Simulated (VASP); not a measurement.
# GdSi2Pt2 (P4mm) in VASP: a series of runs

The runs below take GdSi2Pt2 through electric field gradients, with PBEsol+U.

All numbers are computed with VASP 6.6.1; they aren't measurements. Logs are shortened: lines on timing, memory, paths and dates and some standing lists are left out, and cuts for length are marked.

## Step 1: The crystal as given

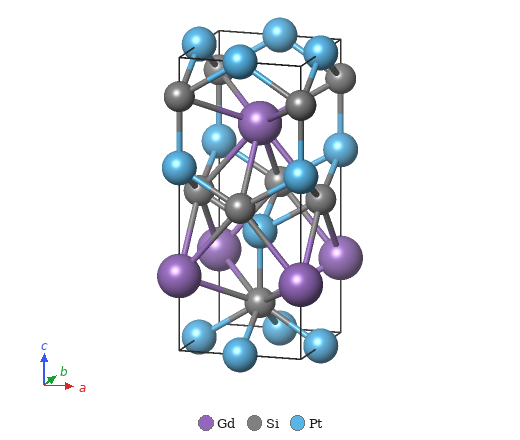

The structure, seen slightly off an axis (gadolinium purple, silicon grey, platinum blue).

The cell comes from a database or a generator and needn't be the stable form of this composition.

## Step 2: Electric field gradients, PBEsol+U, collinear spin, ferromagnetic start

INCAR

```
SYSTEM = GdSi2Pt2
PREC = Accurate ; ENCUT = 520
EDIFF = 1E-7 ; ISMEAR = -1
SIGMA = 0.05 ; LREAL = .False.
LASPH = .True. ; NELM = 120
ALGO = Normal ; ISIF = 2
LWAVE = .False. ; LCHARG = .False.
ISPIN = 2 ; MAGMOM = 7 7 0 0 0 0 0 0 0 0
LORBIT = 11 ; LMAXMIX = 6
LDAU = .True. ; LDAUTYPE = 2
LDAUL = 3 -1 -1 ; LDAUU = 6 0 0
LDAUJ = 0 0 0 ; LDAUPRINT = 1
GGA = PS ; LEFG = .True.
```

KPOINTS

```
Automatic mesh
0
Gamma
  11 11 5
  0 0 0
```

POSCAR

```
GdSi2Pt2
1.0
    4.1938796551      0.0000000000      0.0000000000
    0.0000000000      4.1938796551      0.0000000000
    0.0000000000      0.0000000000      9.8500848804
Gd Si Pt
2 4 4
Direct
    0.5000000000      0.5000000000      0.7454845700
    0.0000000000      0.0000000000      0.2545084500
    0.5000000000      0.5000000000      0.1332961700
    0.0000000000      0.5000000000      0.4999562900
    0.0000000000      0.0000000000      0.8667543900
    0.5000000000      0.0000000000      0.4999562900
    0.5000000000      0.5000000000      0.3764520200
    0.5000000000      0.0000000000      0.0000614800
    0.0000000000      0.0000000000      0.6234898500
    0.0000000000      0.5000000000      0.0000614800
```

Potentials or basis: VASP PAW PBE potentials, release 64 (Gd, Si, Pt).

The run is started by

```sh
> cat potpaw_PBE.64/Gd/POTCAR potpaw_PBE.64/Si/POTCAR potpaw_PBE.64/Pt/POTCAR > POTCAR
> mpirun -np 1 vasp_std > vasp.out
```

OUTCAR:

```text
SYSTEM = GdSi2Pt2
   PREC = Accurate
   ENCUT = 520
   EDIFF = 1E-7
   ISMEAR = -1
   LREAL = .False.
   LASPH = .True.
   NELM = 120
   ISIF = 2
   ISPIN = 2
   LORBIT = 11
   GGA = PS

 ion  position               nearest neighbor table
   1  0.500  0.500  0.745-   5 3.20   5 3.20   5 3.20   5 3.20   9 3.20   9 3.20   9 3.20   9 3.20
                             6 3.20   6 3.20   4 3.20   4 3.20   8 3.27  10 3.27  10 3.27   8 3.27
   2  0.000  0.000  0.255-   3 3.20   3 3.20   3 3.20   3 3.20   7 3.20   7 3.20   7 3.20   7 3.20
                             6 3.20   4 3.20   4 3.20   6 3.20  10 3.27   8 3.27  10 3.27   8 3.27
   3  0.500  0.500  0.133-   7 2.40   8 2.47  10 2.47   8 2.47  10 2.47   2 3.20   2 3.20   2 3.20
                             2 3.20
   4  0.000  0.500  0.500-   7 2.42   7 2.42   9 2.42   9 2.42   6 2.97   6 2.97   6 2.97   6 2.97
                             2 3.20   2 3.20   1 3.20   1 3.20
   5  0.000  0.000  0.867-   9 2.40   8 2.47  10 2.47  10 2.47   8 2.47   1 3.20   1 3.20   1 3.20
                             1 3.20
   6  0.500  0.000  0.500-   7 2.42   7 2.42   9 2.42   9 2.42   4 2.97   4 2.97   4 2.97   4 2.97
                             2 3.20   2 3.20   1 3.20   1 3.20
   7  0.500  0.500  0.376-   3 2.40   4 2.42   6 2.42   6 2.42   4 2.42   2 3.20   2 3.20   2 3.20
                             2 3.20
   8  0.500  0.000  0.000-   3 2.47   3 2.47   5 2.47   5 2.47  10 2.97  10 2.97  10 2.97  10 2.97
                             2 3.27   2 3.27   1 3.27   1 3.27
   9  0.000  0.000  0.623-   5 2.40   4 2.42   6 2.42   4 2.42   6 2.42   1 3.20   1 3.20   1 3.20
                             1 3.20
  10  0.000  0.500  0.000-   3 2.47   3 2.47   5 2.47   5 2.47   8 2.97   8 2.97   8 2.97   8 2.97
                             2 3.27   2 3.27   1 3.27   1 3.27

  LATTYP: Found a simple tetragonal cell.
 ALAT       =     4.1938796551
 C/A-ratio  =     2.3486808613

  Lattice vectors:

 A1 = (   4.1938796551,   0.0000000000,   0.0000000000)
 A2 = (   0.0000000000,   4.1938796551,   0.0000000000)
 A3 = (   0.0000000000,   0.0000000000,   9.8500848804)

Analysis of symmetry for initial positions (statically):
=====================================================================
 Subroutine PRICEL returns:
 Original cell was already a primitive cell.

 Routine SETGRP: Setting up the symmetry group for a
[... 3258 lines left out ...]
      2.09694      0.00000      0.00061        -0.000000     -0.000000     -0.004293
      0.00000      0.00000      6.14143        -0.000000     -0.000000     -0.058771
      0.00000      2.09694      0.00061        -0.000000     -0.000000     -0.004293
 -----------------------------------------------------------------------------------
    total drift:                                0.000000      0.000000     -0.000008

  FREE ENERGIE OF THE ION-ELECTRON SYSTEM (eV)
  ---------------------------------------------------
  free  energy   TOTEN  =       -85.7211612253 eV

  energy  without entropy=      -85.6788460492  energy(sigma->0) =      -85.70000364

 Electric field gradients (V/A^2)
---------------------------------------------------------------------
 ion       V_xx      V_yy      V_zz      V_xy      V_xz      V_yz
---------------------------------------------------------------------
   1     -23.900   -23.900    47.801    -0.000    -0.000     0.000
   2     -23.847   -23.847    47.693    -0.000    -0.000    -0.000
   3       4.111     4.111    -8.221     0.000     0.000     0.000
   4       9.975    10.009   -19.983    -0.000     0.000     0.000
   5       4.069     4.069    -8.139    -0.000    -0.000    -0.000
   6      10.009     9.975   -19.983     0.000     0.000    -0.000
   7       6.110     6.110   -12.219    -0.000    -0.000     0.000
   8      19.293    19.077   -38.370    -0.000    -0.000     0.000
   9       5.933     5.933   -11.866     0.000     0.000     0.000
  10      19.077    19.293   -38.370     0.000     0.000     0.000
---------------------------------------------------------------------

 Electric field gradients after diagonalization (V/A^2)
 (convention: |V_zz| > |V_xx| > |V_yy|)
----------------------------------------------------------------------
 ion       V_xx      V_yy      V_zz     asymmetry (V_yy - V_xx)/ V_zz
----------------------------------------------------------------------
   1     -23.900   -23.900    47.801       0.000
   2     -23.847   -23.847    47.693       0.000
   3       4.111     4.111    -8.221       0.000
   4      10.009     9.975   -19.983       0.002
   5       4.069     4.069    -8.139       0.000
   6      10.009     9.975   -19.983       0.002
   7       6.110     6.110   -12.219       0.000
   8      19.293    19.077   -38.370       0.006
   9       5.933     5.933   -11.866       0.000
  10      19.293    19.077   -38.370       0.006
----------------------------------------------------------------------

           NMR quadrupolar parameters

 Cq : quadrupolar parameter    Cq=e*Q*V_zz/h
 eta: asymmetry parameters     (V_yy - V_xx)/ V_zz
 Q  : nuclear electric quadrupole moment in mb (millibarn)
----------------------------------------------------------------------
 ion       Cq(MHz)       eta       Q (mb)
----------------------------------------------------------------------
   1       0.116       0.000       1.000
   2       0.115       0.000       1.000
   3      -0.020       0.000       1.000
   4      -0.048       0.002       1.000
   5      -0.020       0.000       1.000
   6      -0.048       0.002       1.000
   7      -0.030       0.000       1.000
   8      -0.093       0.006       1.000
   9      -0.029       0.000       1.000
  10      -0.093       0.006       1.000
----------------------------------------------------------------------

 total charge

# of ion       s       p       d       f       tot
--------------------------------------------------
    1        2.016   5.598   0.559   6.952  15.125
    2        2.016   5.598   0.559   6.952  15.125
    3        0.732   0.860   0.000   0.000   1.592
    4        0.725   0.868   0.000   0.000   1.593
    5        0.732   0.860   0.000   0.000   1.592
    6        0.725   0.868   0.000   0.000   1.593
    7        0.796   0.848   8.128   0.000   9.771
    8        0.696   0.668   8.134   0.000   9.497
    9        0.796   0.847   8.127   0.000   9.770
   10        0.696   0.668   8.134   0.000   9.497
--------------------------------------------------
tot          9.930  17.684  33.640  13.904  75.159

 magnetization (x)

# of ion       s       p       d       f       tot
--------------------------------------------------
    1       -0.006  -0.076   0.091   6.907   6.915
    2       -0.006  -0.076   0.091   6.907   6.915
    3       -0.005  -0.001   0.000   0.000  -0.006
    4       -0.004  -0.006   0.000   0.000  -0.010
    5       -0.005  -0.001   0.000   0.000  -0.006
    6       -0.004  -0.006   0.000   0.000  -0.010
    7       -0.005  -0.002  -0.007   0.000  -0.014
    8       -0.004   0.008   0.015   0.000   0.019
    9       -0.005  -0.002  -0.007   0.000  -0.014
   10       -0.004   0.008   0.015   0.000   0.019
--------------------------------------------------
tot         -0.048  -0.154   0.197  13.814  13.808
```

Wall time 40 min (1 thread of Intel Xeon Platinum 8259CL at 2.50GHz (Skylake/Cascade Lake), shared host); peak memory 1 GiB.

What came out:

- Free energy: -85.7212 eV
- Pressure: -2.4 GPa
- Largest force: 0.065 eV/Å
- Band gap on the k mesh: none (metal or under the smearing width)
- Net moment: 14.39 μB per cell
- Site moments: Gd +6.92; Si -0.01; Pt -0.01, +0.02 μB
- Valence electrons inside the program's atomic spheres: Gd 15.12; Si 1.59; Pt 9.77, 9.50

Forces on the atoms (eV/Å):
```
Gd   0.000  0.000  0.028
Gd   0.000  0.000 -0.027
Si   0.000  0.000 -0.003
Si   0.000  0.000  0.003
Si   0.000  0.000 -0.001
Si   0.000  0.000  0.003
Pt   0.000  0.000  0.065
Pt   0.000  0.000 -0.004
Pt   0.000  0.000 -0.059
Pt   0.000  0.000 -0.004
```

Stress tensor (GPa, compression positive):
```
-2.31  0.00  0.00
 0.00 -2.31  0.00
 0.00  0.00 -2.62
```

Electric field gradients, principal values (V/Å²):
| atom | Vxx | Vyy | Vzz |
| --- | --- | --- | --- |
| 1 Gd | -23.900 | -23.900 | 47.801 |
| 2 Gd | -23.847 | -23.847 | 47.693 |
| 3 Si | 4.111 | 4.111 | -8.221 |
| 4 Si | 9.975 | 10.009 | -19.983 |
| 5 Si | 4.069 | 4.069 | -8.139 |
| 6 Si | 9.975 | 10.009 | -19.983 |
| 7 Pt | 6.110 | 6.110 | -12.219 |
| 8 Pt | 19.077 | 19.293 | -38.370 |
| 9 Pt | 5.933 | 5.933 | -11.866 |
| 10 Pt | 19.077 | 19.293 | -38.370 |

Eigenvalues of the final occupation matrices:
```csv
site,spin,trace,eigenvalues
site 1 f,1,6.94,0.99 0.99 0.99 0.99 0.99 0.99 0.99
site 1 f,2,0.02,0.00 0.00 0.00 0.00 0.00 0.00 0.00
site 2 f,1,6.94,0.99 0.99 0.99 0.99 0.99 0.99 0.99
site 2 f,2,0.02,0.00 0.00 0.00 0.00 0.00 0.00 0.00
```

Caveat: the PAW data sets were made with another functional, which shifts forces and pressure a little.

## Step 3: Electric field gradients, PBEsol+U, collinear spin, ferromagnetic start

Edit INCAR of step 2 so:

```diff
@@ -1,3 +1,3 @@
 SYSTEM = GdSi2Pt2
-PREC = Accurate ; ENCUT = 520
+PREC = Accurate ; ENCUT = 700
 EDIFF = 1E-7 ; ISMEAR = -1
```

KPOINTS

```
Automatic mesh
0
Gamma
  8 8 4
  0 0 0
```

POSCAR is that of step 2.

Potentials or basis: VASP PAW PBE potentials, release 64 (Gd, Si, Pt).

The run is started by

```sh
> cat potpaw_PBE.64/Gd/POTCAR potpaw_PBE.64/Si/POTCAR potpaw_PBE.64/Pt/POTCAR > POTCAR
> mpirun -np 1 vasp_std > vasp.out
```

OUTCAR:

```text
SYSTEM = GdSi2Pt2
   PREC = Accurate
   ENCUT = 700
   EDIFF = 1E-7
   ISMEAR = -1
   LREAL = .False.
   LASPH = .True.
   NELM = 120
   ISIF = 2
   ISPIN = 2
   LORBIT = 11
   GGA = PS

 ion  position               nearest neighbor table
   1  0.500  0.500  0.745-   5 3.20   5 3.20   5 3.20   5 3.20   9 3.20   9 3.20   9 3.20   9 3.20
                             6 3.20   6 3.20   4 3.20   4 3.20   8 3.27  10 3.27  10 3.27   8 3.27
[... 3343 lines left out ...]
 ion       Cq(MHz)       eta       Q (mb)
----------------------------------------------------------------------
   1       0.116       0.000       1.000
   2       0.116       0.000       1.000
   3      -0.019       0.000       1.000
   4      -0.048       0.002       1.000
   5      -0.019       0.000       1.000
   6      -0.048       0.002       1.000
   7      -0.018       0.000       1.000
   8      -0.100       0.005       1.000
   9      -0.017       0.000       1.000
  10      -0.100       0.005       1.000
----------------------------------------------------------------------

 total charge

# of ion       s       p       d       f       tot
--------------------------------------------------
    1        2.017   5.598   0.559   6.952  15.126
    2        2.017   5.598   0.559   6.952  15.126
    3        0.732   0.860   0.000   0.000   1.592
    4        0.725   0.868   0.000   0.000   1.594
    5        0.732   0.859   0.000   0.000   1.592
    6        0.725   0.868   0.000   0.000   1.594
    7        0.796   0.847   8.128   0.000   9.772
    8        0.696   0.667   8.135   0.000   9.498
    9        0.796   0.847   8.128   0.000   9.771
   10        0.696   0.667   8.135   0.000   9.498
--------------------------------------------------
tot          9.933  17.681  33.644  13.904  75.162

 magnetization (x)

# of ion       s       p       d       f       tot
--------------------------------------------------
    1       -0.006  -0.076   0.094   6.907   6.919
    2       -0.006  -0.076   0.094   6.907   6.919
    3       -0.005  -0.002   0.000   0.000  -0.007
    4       -0.004  -0.006   0.000   0.000  -0.010
    5       -0.005  -0.002   0.000   0.000  -0.007
    6       -0.004  -0.006   0.000   0.000  -0.010
    7       -0.005  -0.002  -0.008   0.000  -0.015
    8       -0.005   0.008   0.005   0.000   0.009
    9       -0.005  -0.002  -0.008   0.000  -0.015
   10       -0.005   0.008   0.005   0.000   0.009
--------------------------------------------------
tot         -0.051  -0.155   0.184  13.814  13.792
```

It took 67 min on 1 thread of Intel Xeon Platinum 8259CL at 2.50GHz (Skylake/Cascade Lake), shared host; peak memory 1.2 GiB.

What came out:

```yaml
Free_energy: -85.7432 eV
Pressure: -2.4 GPa
Largest_force: 0.065 eV/Å
Band_gap_on_the_k_mesh: none (metal or under the smearing width)
Net_moment: 14.39 μB per cell
Site_moments: Gd +6.92; Si -0.01; Pt -0.01, +0.01 μB
Valence_electrons_inside_the_program's_atomic_spheres: Gd 15.13; Si 1.59; Pt 9.77, 9.50
```

Forces in eV/Å, atoms in the order of the input:
```
Gd   0.000  0.000  0.009
Gd   0.000  0.000 -0.009
Si   0.000  0.000 -0.014
Si   0.000  0.000  0.003
Si   0.000  0.000  0.010
Si   0.000  0.000  0.003
Pt   0.000  0.000  0.065
Pt   0.000  0.000 -0.004
Pt   0.000  0.000 -0.059
Pt   0.000  0.000 -0.004
```

Stress tensor (GPa, compression positive):
```
-2.27  0.00  0.00
 0.00 -2.27  0.00
 0.00  0.00 -2.55
```

Electric field gradients, principal values (V/Å²):
```tsv
atom	Vxx	Vyy	Vzz
1 Gd	-24.075	-24.075	48.150
2 Gd	-24.020	-24.020	48.040
3 Si	3.934	3.934	-7.869
4 Si	9.968	10.003	-19.971
5 Si	3.892	3.892	-7.785
6 Si	9.968	10.003	-19.971
7 Pt	3.787	3.787	-7.573
8 Pt	20.594	20.806	-41.399
9 Pt	3.618	3.618	-7.237
10 Pt	20.594	20.806	-41.399
```

Eigenvalues of the final occupation matrices:
```tsv
site	spin	trace	eigenvalues
site 1 f	1	6.94	0.99 0.99 0.99 0.99 0.99 0.99 0.99
site 1 f	2	0.02	0.00 0.00 0.00 0.00 0.00 0.00 0.00
site 2 f	1	6.94	0.99 0.99 0.99 0.99 0.99 0.99 0.99
site 2 f	2	0.02	0.00 0.00 0.00 0.00 0.00 0.00 0.00
```

Caveat: the PAW data sets were made with another functional, which shifts forces and pressure a little.
